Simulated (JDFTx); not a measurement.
**Geometry relaxation of NiSb (part 2 of 3)**

Continued. System: NiSb (P6₃/mmc, 4 atoms in the cell). Method: Kohn-Sham DFT of a periodic cell, PBE, PseudoDojo-SR-PBE-0.5-standard, spin-polarised (JDFTx 1.7.0 (patched build)); cutoff 1333.36 eV, 2×2×1 k-mesh, fermi-dirac of 0.05 eV, collinear spins. The structure derives from an entry of the Crystallography Open Database. The settings are looser than a standard set-up, so the numbers are not reference values.

Geometry of the input (Å; fractional positions):
```
3.9280  0.0000  0.0000
-1.9640  3.4017  0.0000
0.0000  0.0000  5.1200
Sb 0.6667  0.3333  0.7500
Sb 0.3333  0.6667  0.2500
Ni 0.0000  0.0000  0.5000
Ni 0.0000  0.0000  0.0000
```

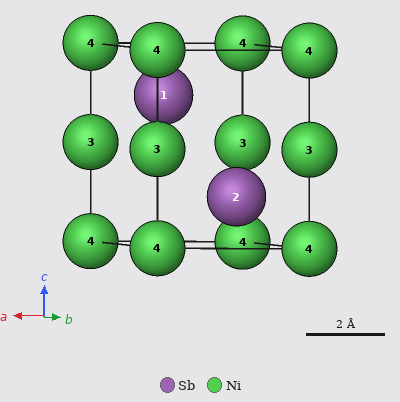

*The starting structure (spheres-only view of the cell of the calculation, seen at an oblique angle; atoms are numbered from 1 in the order of the input). An atom can appear more than once, as a periodic image.*

### What the program printed, continued
```
# Ionic positions in cartesian coordinates:
ion Sb   3.711422108733333   2.142790553600000   7.256548318562500 1
ion Sb  -0.000000000033333   4.285581107200000   2.418849439512500 1
ion Ni   0.000000000000000   0.000000000000000   4.837698879037500 1
ion Ni   0.000000000000000   0.000000000000000  -0.000000000012500 1

# Forces in Cartesian coordinates:
force Sb  -0.000000000000000  -0.000000000000000  -0.000000000000000 1
force Sb  -0.000000000000000   0.000000000000000  -0.000000000000000 1
force Ni  -0.000000000000000  -0.000000000000000   0.000000000000000 1
force Ni  -0.000000000000000  -0.000000000000000   0.000000000000000 1

# Energy components:
   Eewald =     -314.0747529327085772
       EH =      156.8724676584617725
     Eloc =     -444.9019280686591173
      Enl =      -92.0407542836540529
      Exc =      -88.5512296973680435
 Exc_core =       28.5025684100128878
       KE =      265.1656785236093583
-------------------------------------
     Etot =     -489.0279503903057048
       TS =        0.0009576048741147
-------------------------------------
        F =     -489.0289079951797930

LatticeMinimize: Iter:   0  F: -489.028907995179793  |grad|_K:  4.724e-02

#--- Lowdin population analysis ---
# oxidation-state Sb -0.249 -0.249
# magnetic-moments Sb +0.024 +0.024
# oxidation-state Ni +0.439 +0.439
# magnetic-moments Ni +0.226 +0.226

-------- Electronic minimization -----------
Will mix electronic density at each iteration.
	FillingsUpdate:  mu: +0.571933034  nElectrons: 66.000000  magneticMoment: [ Abs: 0.57611  Tot: +0.49157 ]
	FillingsUpdate:  mu: +0.567206166  nElectrons: 66.000000  magneticMoment: [ Abs: 0.57291  Tot: +0.48867 ]
SCF: Cycle:  0   F: -489.031024209933321   dF: -1.131e-04   |Residual|: 3.415e-03   |deigs|: 4.908e-05
	FillingsUpdate:  mu: +0.567684703  nElectrons: 66.000000  magneticMoment: [ Abs: 0.57586  Tot: +0.48973 ]
SCF: Cycle:  1   F: -489.031026399007942   dF: -2.189e-06   |Residual|: 2.274e-03   |deigs|: 3.801e-04
	FillingsUpdate:  mu: +0.567370515  nElectrons: 66.000000  magneticMoment: [ Abs: 0.57629  Tot: +0.49004 ]
SCF: Cycle:  2   F: -489.031031203830480   dF: -4.805e-06   |Residual|: 8.281e-04   |deigs|: 2.814e-04
	FillingsUpdate:  mu: +0.567427657  nElectrons: 66.000000  magneticMoment: [ Abs: 0.57659  Tot: +0.49052 ]
SCF: Cycle:  3   F: -489.031031666662841   dF: -4.628e-07   |Residual|: 1.714e-04   |deigs|: 4.926e-05
	FillingsUpdate:  mu: +0.567435519  nElectrons: 66.000000  magneticMoment: [ Abs: 0.57639  Tot: +0.49054 ]
SCF: Cycle:  4   F: -489.031031723514445   dF: -5.685e-08   |Residual|: 7.530e-05   |deigs|: 2.200e-05
	FillingsUpdate:  mu: +0.567432306  nElectrons: 66.000000  magneticMoment: [ Abs: 0.57643  Tot: +0.49055 ]
SCF: Cycle:  5   F: -489.031031749672309   dF: -2.616e-08   |Residual|: 3.053e-05   |deigs|: 2.284e-05
	FillingsUpdate:  mu: +0.567430776  nElectrons: 66.000000  magneticMoment: [ Abs: 0.57647  Tot: +0.49055 ]
SCF: Cycle:  6   F: -489.031031761547979   dF: -1.188e-08   |Residual|: 1.641e-05   |deigs|: 2.614e-05
	FillingsUpdate:  mu: +0.567431893  nElectrons: 66.000000  magneticMoment: [ Abs: 0.57646  Tot: +0.49055 ]
SCF: Cycle:  7   F: -489.031031770357231   dF: -8.809e-09   |Residual|: 8.271e-06   |deigs|: 3.568e-05
	FillingsUpdate:  mu: +0.567431655  nElectrons: 66.000000  magneticMoment: [ Abs: 0.57647  Tot: +0.49055 ]
SCF: Cycle:  8   F: -489.031031773663528   dF: -3.306e-09   |Residual|: 6.122e-06   |deigs|: 3.796e-05
	FillingsUpdate:  mu: +0.567431537  nElectrons: 66.000000  magneticMoment: [ Abs: 0.57647  Tot: +0.49055 ]
SCF: Cycle:  9   F: -489.031031776924976   dF: -3.261e-09   |Residual|: 3.032e-06   |deigs|: 9.046e-05
	FillingsUpdate:  mu: +0.567431439  nElectrons: 66.000000  magneticMoment: [ Abs: 0.57647  Tot: +0.49055 ]
SCF: Cycle: 10   F: -489.031031777797864   dF: -8.729e-10   |Residual|: 1.227e-06   |deigs|: 5.752e-05
	FillingsUpdate:  mu: +0.567431504  nElectrons: 66.000000  magneticMoment: [ Abs: 0.57647  Tot: +0.49055 ]
SCF: Cycle: 11   F: -489.031031778767101   dF: -9.692e-10   |Residual|: 1.448e-06   |deigs|: 2.023e-04
SCF: Converged (|Delta E|<1.000000e-09 for 2 iters).

Setting wave functions to eigenvectors of Hamiltonian
LatticeMinimize: 	Wolfe criterion not satisfied: alpha: 1  (E-E0)/|gdotd0|: -0.951618  gdotd/gdotd0: 0.909512 (taking cubic step)

-------- Electronic minimization -----------
Will mix electronic density at each iteration.
	FillingsUpdate:  mu: +0.567431504  nElectrons: 66.000000  magneticMoment: [ Abs: 0.58333  Tot: +0.49639 ]
	FillingsUpdate:  mu: +0.558142710  nElectrons: 66.000000  magneticMoment: [ Abs: 0.57685  Tot: +0.49055 ]
SCF: Cycle:  0   F: -489.034650405003504   dF: -4.336e-04   |Residual|: 7.074e-03   |deigs|: 2.751e-04
	FillingsUpdate:  mu: +0.559001840  nElectrons: 66.000000  magneticMoment: [ Abs: 0.58055  Tot: +0.49153 ]
SCF: Cycle:  1   F: -489.034658268677390   dF: -7.864e-06   |Residual|: 4.374e-03   |deigs|: 6.677e-04
	FillingsUpdate:  mu: +0.558369809  nElectrons: 66.000000  magneticMoment: [ Abs: 0.58129  Tot: +0.49198 ]
SCF: Cycle:  2   F: -489.034673007244635   dF: -1.474e-05   |Residual|: 1.822e-03   |deigs|: 5.648e-04
	FillingsUpdate:  mu: +0.558537077  nElectrons: 66.000000  magneticMoment: [ Abs: 0.58166  Tot: +0.49251 ]
SCF: Cycle:  3   F: -489.034675766299188   dF: -2.759e-06   |Residual|: 3.553e-04   |deigs|: 1.790e-04
	FillingsUpdate:  mu: +0.558542935  nElectrons: 66.000000  magneticMoment: [ Abs: 0.58151  Tot: +0.49254 ]
SCF: Cycle:  4   F: -489.034675952954672   dF: -1.867e-07   |Residual|: 1.561e-04   |deigs|: 1.450e-04
	FillingsUpdate:  mu: +0.558540395  nElectrons: 66.000000  magneticMoment: [ Abs: 0.58160  Tot: +0.49256 ]
SCF: Cycle:  5   F: -489.034676030867445   dF: -7.791e-08   |Residual|: 6.186e-05   |deigs|: 1.927e-04
	FillingsUpdate:  mu: +0.558537071  nElectrons: 66.000000  magneticMoment: [ Abs: 0.58160  Tot: +0.49257 ]
SCF: Cycle:  6   F: -489.034676068960891   dF: -3.809e-08   |Residual|: 3.079e-05   |deigs|: 2.467e-04
	FillingsUpdate:  mu: +0.558539443  nElectrons: 66.000000  magneticMoment: [ Abs: 0.58160  Tot: +0.49256 ]
SCF: Cycle:  7   F: -489.034676095791781   dF: -2.683e-08   |Residual|: 1.499e-05   |deigs|: 3.409e-04
	FillingsUpdate:  mu: +0.558538800  nElectrons: 66.000000  magneticMoment: [ Abs: 0.58163  Tot: +0.49256 ]
SCF: Cycle:  8   F: -489.034676103166532   dF: -7.375e-09   |Residual|: 9.859e-06   |deigs|: 4.795e-04
	FillingsUpdate:  mu: +0.558538553  nElectrons: 66.000000  magneticMoment: [ Abs: 0.58166  Tot: +0.49257 ]
SCF: Cycle:  9   F: -489.034676108113786   dF: -4.947e-09   |Residual|: 5.454e-06   |deigs|: 5.986e-04
	FillingsUpdate:  mu: +0.558538776  nElectrons: 66.000000  magneticMoment: [ Abs: 0.58167  Tot: +0.49257 ]
SCF: Cycle: 10   F: -489.034676109639463   dF: -1.526e-09   |Residual|: 2.815e-06   |deigs|: 6.722e-04
	FillingsUpdate:  mu: +0.558538965  nElectrons: 66.000000  magneticMoment: [ Abs: 0.58166  Tot: +0.49257 ]
SCF: Cycle: 11   F: -489.034676110976079   dF: -1.337e-09   |Residual|: 2.145e-06   |deigs|: 8.469e-04
	FillingsUpdate:  mu: +0.558538970  nElectrons: 66.000000  magneticMoment: [ Abs: 0.58166  Tot: +0.49257 ]
SCF: Cycle: 12   F: -489.034676111327030   dF: -3.510e-10   |Residual|: 8.598e-07   |deigs|: 3.179e-04
	FillingsUpdate:  mu: +0.558538985  nElectrons: 66.000000  magneticMoment: [ Abs: 0.58166  Tot: +0.49257 ]
SCF: Cycle: 13   F: -489.034676111678664   dF: -3.516e-10   |Residual|: 1.124e-06   |deigs|: 7.388e-04
SCF: Converged (|Delta E|<1.000000e-09 for 2 iters).

Setting wave functions to eigenvectors of Hamiltonian
# Lattice vectors:
R =
[      7.42105     -3.71052            0  ]
[  1.39591e-14      6.42682            0  ]
[            0            0      9.85351  ]
unit cell volume = 469.951

# Strain tensor in Cartesian coordinates:
[ -0.000241791            0            0  ]
[            0 -0.000241791            0  ]
[            0            0    0.0184086  ]

# Stress tensor in Cartesian coordinates [Eh/a0^3]:
[  5.55327e-05            0            0  ]
[            0  5.55327e-05            0  ]
[            0            0 -0.000569382  ]

# Ionic positions in cartesian coordinates:
ion Sb   3.710524718636527   2.142272445186016   7.390131548310856 1
ion Sb  -0.000000000033318   4.284544890372018   2.463377182761799 1
ion Ni  -0.000000000000000  -0.000000000000000   4.926754365536327 1
ion Ni   0.000000000000000   0.000000000000000  -0.000000000012730 1

# Forces in Cartesian coordinates:
force Sb  -0.000000000000000   0.000000000000000  -0.000000000000000 1
force Sb   0.000000000000000   0.000000000000000  -0.000000000000000 1
force Ni  -0.000000000000000  -0.000000000000000  -0.000000000000000 1
force Ni   0.000000000000000   0.000000000000000  -0.000000000000000 1

# Energy components:
   Eewald =     -312.4871460886227510
       EH =      157.6716430742644661
     Eloc =     -447.2580850138735400
      Enl =      -92.0720177139089344
      Exc =      -88.5261433383050758
 Exc_core =       28.5025680684198477
       KE =      265.1354903584876297
-------------------------------------
     Etot =     -489.0336906535383719
       TS =        0.0009854581402992
-------------------------------------
        F =     -489.0346761116786638

LatticeMinimize: Iter:   1  F: -489.034676111678664  |grad|_K:  3.495e-02  alpha:  3.000e+00  linmin: -9.930e-01

#--- Lowdin population analysis ---
# oxidation-state Sb -0.255 -0.255
# magnetic-moments Sb +0.022 +0.022
# oxidation-state Ni +0.443 +0.443
# magnetic-moments Ni +0.230 +0.230

-------- Electronic minimization -----------
Will mix electronic density at each iteration.
	FillingsUpdate:  mu: +0.558538985  nElectrons: 66.000000  magneticMoment: [ Abs: 0.60225  Tot: +0.51000 ]
	FillingsUpdate:  mu: +0.532417291  nElectrons: 66.000000  magneticMoment: [ Abs: 0.58293  Tot: +0.49257 ]
SCF: Cycle:  0   F: -489.042158755280809   dF: -4.723e-03   |Residual|: 5.748e-02   |deigs|: 2.022e-03
	FillingsUpdate:  mu: +0.534379417  nElectrons: 66.000000  magneticMoment: [ Abs: 0.58389  Tot: +0.49089 ]
SCF: Cycle:  1   F: -489.042407827249690   dF: -2.491e-04   |Residual|: 3.589e-02   |deigs|: 1.555e-03
	FillingsUpdate:  mu: +0.532044589  nElectrons: 66.000000  magneticMoment: [ Abs: 0.56814  Tot: +0.49448 ]
[... 13 further cycles ...]
SCF: Cycle: 15   F: -489.042498343044542   dF: -5.707e-10   |Residual|: 2.074e-06   |deigs|: 3.023e-05
	FillingsUpdate:  mu: +0.533550654  nElectrons: 66.000000  magneticMoment: [ Abs: 0.56502  Tot: +0.49499 ]
SCF: Cycle: 16   F: -489.042498343769523   dF: -7.250e-10   |Residual|: 1.468e-06   |deigs|: 6.311e-05
SCF: Converged (|Delta E|<1.000000e-09 for 2 iters).

Setting wave functions to eigenvectors of Hamiltonian
# Lattice vectors:
R =
[      7.38672     -3.69336            0  ]
[  2.80758e-13      6.39709            0  ]
[            0            0      10.2973  ]
unit cell volume = 486.584

# Strain tensor in Cartesian coordinates:
[  -0.00486626  3.77655e-14            0  ]
[  3.78235e-14  -0.00486626            0  ]
[            0            0    0.0642769  ]

# Stress tensor in Cartesian coordinates [Eh/a0^3]:
[  0.000155075            0            0  ]
[            0  0.000155075            0  ]
[            0            0 -0.000158769  ]

# Ionic positions in cartesian coordinates:
ion Sb   3.693361355764813   2.132363173011366   7.722976968757577 1
ion Sb  -0.000000000033009   4.264726346022451   2.574325656243657 1
ion Ni  -0.000000000000000   0.000000000000000   5.148651312500617 1
ion Ni   0.000000000000000  -0.000000000000000  -0.000000000013304 1

# Forces in Cartesian coordinates:
force Sb  -0.000000000000000  -0.000000000000000   0.000000000000000 1
force Sb  -0.000000000000000   0.000000000000000  -0.000000000000000 1
force Ni  -0.000000000000000  -0.000000000000000   0.000000000000000 1
force Ni   0.000000000000000   0.000000000000000   0.000000000000000 1

# Energy components:
   Eewald =     -309.5272292882410738
       EH =      159.1334255907098338
     Eloc =     -451.6228114389610937
      Enl =      -92.1534952989931782
      Exc =      -88.4787256569657927
 Exc_core =       28.5025681538247397
       KE =      265.1050400451725864
-------------------------------------
     Etot =     -489.0412278934539927
       TS =        0.0012704503155026
-------------------------------------
        F =     -489.0424983437695232

LatticeMinimize: Iter:   2  F: -489.042498343769523  |grad|_K:  1.705e-02  alpha:  1.000e+00  linmin: -6.967e-01

#--- Lowdin population analysis ---
# oxidation-state Sb -0.262 -0.262
# magnetic-moments Sb +0.029 +0.029
# oxidation-state Ni +0.443 +0.443
# magnetic-moments Ni +0.223 +0.223

-------- Electronic minimization -----------
Will mix electronic density at each iteration.
	FillingsUpdate:  mu: +0.533550654  nElectrons: 66.000000  magneticMoment: [ Abs: 0.55637  Tot: +0.48741 ]
	FillingsUpdate:  mu: +0.547229163  nElectrons: 66.000000  magneticMoment: [ Abs: 0.56610  Tot: +0.49499 ]
SCF: Cycle:  0   F: -489.045027840921989   dF: -2.220e-03   |Residual|: 3.788e-02   |deigs|: 7.217e-04
	FillingsUpdate:  mu: +0.546599512  nElectrons: 66.000000  magneticMoment: [ Abs: 0.56559  Tot: +0.49455 ]
SCF: Cycle:  1   F: -489.045148672753953   dF: -1.208e-04   |Residual|: 1.547e-02   |deigs|: 1.545e-03
	FillingsUpdate:  mu: +0.547499963  nElectrons: 66.000000  magneticMoment: [ Abs: 0.55494  Tot: +0.49600 ]
[... 14 further cycles ...]
SCF: Cycle: 16   F: -489.045178196579343   dF: -4.467e-10   |Residual|: 1.857e-06   |deigs|: 1.792e-05
	FillingsUpdate:  mu: +0.546823779  nElectrons: 66.000000  magneticMoment: [ Abs: 0.55426  Tot: +0.49645 ]
SCF: Cycle: 17   F: -489.045178197073994   dF: -4.947e-10   |Residual|: 1.387e-06   |deigs|: 2.331e-05
SCF: Converged (|Delta E|<1.000000e-09 for 2 iters).

Setting wave functions to eigenvectors of Hamiltonian
# Lattice vectors:
R =
[      7.27541      -3.6377            0  ]
[  1.13388e-12      6.30069            0  ]
[            0            0      10.4523  ]
unit cell volume = 479.132

# Strain tensor in Cartesian coordinates:
[   -0.0198625  1.52632e-13            0  ]
[  1.52756e-13   -0.0198625            0  ]
[            0            0    0.0802918  ]

# Stress tensor in Cartesian coordinates [Eh/a0^3]:
[  6.90582e-05            0            0  ]
[            0  6.90582e-05            0  ]
[            0            0 -9.50076e-05  ]

# Ionic positions in cartesian coordinates:
ion Sb   3.637703819634101   2.100229279542366   7.839189824591042 1
ion Sb  -0.000000000032017   4.200458559083599   2.613063274854678 1
ion Ni  -0.000000000000000   0.000000000000000   5.226126549722860 1
ion Ni   0.000000000000000  -0.000000000000000  -0.000000000013504 1

# Forces in Cartesian coordinates:
force Sb  -0.000000000000000  -0.000000000000000  -0.000000000000000 1
force Sb  -0.000000000000000   0.000000000000000  -0.000000000000000 1
force Ni   0.000000000000000   0.000000000000000   0.000000000000000 1
force Ni  -0.000000000000000  -0.000000000000000  -0.000000000000000 1

# Energy components:
   Eewald =     -311.4937086457545661
       EH =      157.8264633621554083
     Eloc =     -448.3750475222963132
      Enl =      -92.1589878193639436
      Exc =      -88.5009426277392066
 Exc_core =       28.5025677283984038
       KE =      265.1554131558705194
-------------------------------------
     Etot =     -489.0442423687296696
       TS =        0.0009358283443137
-------------------------------------
        F =     -489.0451781970739944

LatticeMinimize: Iter:   3  F: -489.045178197073994  |grad|_K:  8.447e-03  alpha:  1.000e+00  linmin: -9.877e-01

#--- Lowdin population analysis ---
# oxidation-state Sb -0.260 -0.260
# magnetic-moments Sb +0.037 +0.037
# oxidation-state Ni +0.439 +0.439
# magnetic-moments Ni +0.215 +0.215

-------- Electronic minimization -----------
Will mix electronic density at each iteration.
	FillingsUpdate:  mu: +0.546823779  nElectrons: 66.000000  magneticMoment: [ Abs: 0.54939  Tot: +0.49209 ]
	FillingsUpdate:  mu: +0.556036210  nElectrons: 66.000000  magneticMoment: [ Abs: 0.55526  Tot: +0.49645 ]
SCF: Cycle:  0   F: -489.045692337073206   dF: -1.618e-03   |Residual|: 1.264e-02   |deigs|: 7.113e-04
	FillingsUpdate:  mu: +0.554312777  nElectrons: 66.000000  magneticMoment: [ Abs: 0.55632  Tot: +0.49664 ]
SCF: Cycle:  1   F: -489.045773930970086   dF: -8.159e-05   |Residual|: 8.664e-03   |deigs|: 1.684e-03
	FillingsUpdate:  mu: +0.555416384  nElectrons: 66.000000  magneticMoment: [ Abs: 0.55548  Tot: +0.49675 ]
[... 12 further cycles ...]
SCF: Cycle: 14   F: -489.045828115634379   dF: -6.307e-10   |Residual|: 1.558e-06   |deigs|: 1.557e-04
	FillingsUpdate:  mu: +0.555063388  nElectrons: 66.000000  magneticMoment: [ Abs: 0.55543  Tot: +0.49687 ]
SCF: Cycle: 15   F: -489.045828116128177   dF: -4.938e-10   |Residual|: 1.227e-06   |deigs|: 1.842e-04
SCF: Converged (|Delta E|<1.000000e-09 for 2 iters).

Setting wave functions to eigenvectors of Hamiltonian
# Lattice vectors:
R =
[      7.18418     -3.59209            0  ]
[  1.80079e-12      6.22168            0  ]
[            0            0      10.6252  ]
unit cell volume = 474.924

# Strain tensor in Cartesian coordinates:
[   -0.0321524  2.42513e-13            0  ]
[  2.42601e-13   -0.0321524            0  ]
[            0            0    0.0981704  ]

# Stress tensor in Cartesian coordinates [Eh/a0^3]:
[ -1.65923e-05            0            0  ]
[            0 -1.65923e-05            0  ]
[            0            0  1.11647e-05  ]

# Ionic positions in cartesian coordinates:
ion Sb   3.592091063789842   2.073894742676002   7.968926296562421 1
ion Sb  -0.000000000031222   4.147789485350204   2.656308765511656 1
ion Ni  -0.000000000000000   0.000000000000000   5.312617531037038 1
ion Ni   0.000000000000000  -0.000000000000000  -0.000000000013727 1

# Forces in Cartesian coordinates:
force Sb   0.000000000000000   0.000000000000000   0.000000000000000 1
force Sb  -0.000000000000000  -0.000000000000000  -0.000000000000000 1
force Ni   0.000000000000000   0.000000000000000  -0.000000000000000 1
force Ni   0.000000000000000   0.000000000000000  -0.000000000000000 1

# Energy components:
   Eewald =     -312.7534018593872815
       EH =      156.9565107959624015
     Eloc =     -446.2650770179795359
      Enl =      -92.1643870365403473
      Exc =      -88.5151922319404889
 Exc_core =       28.5025676595258730
       KE =      265.1940540384846940
-------------------------------------
     Etot =     -489.0449256518746211
       TS =        0.0009024642535848
```

Command: `jdftx -c 1 -i NiSb.in -o NiSb.out`.
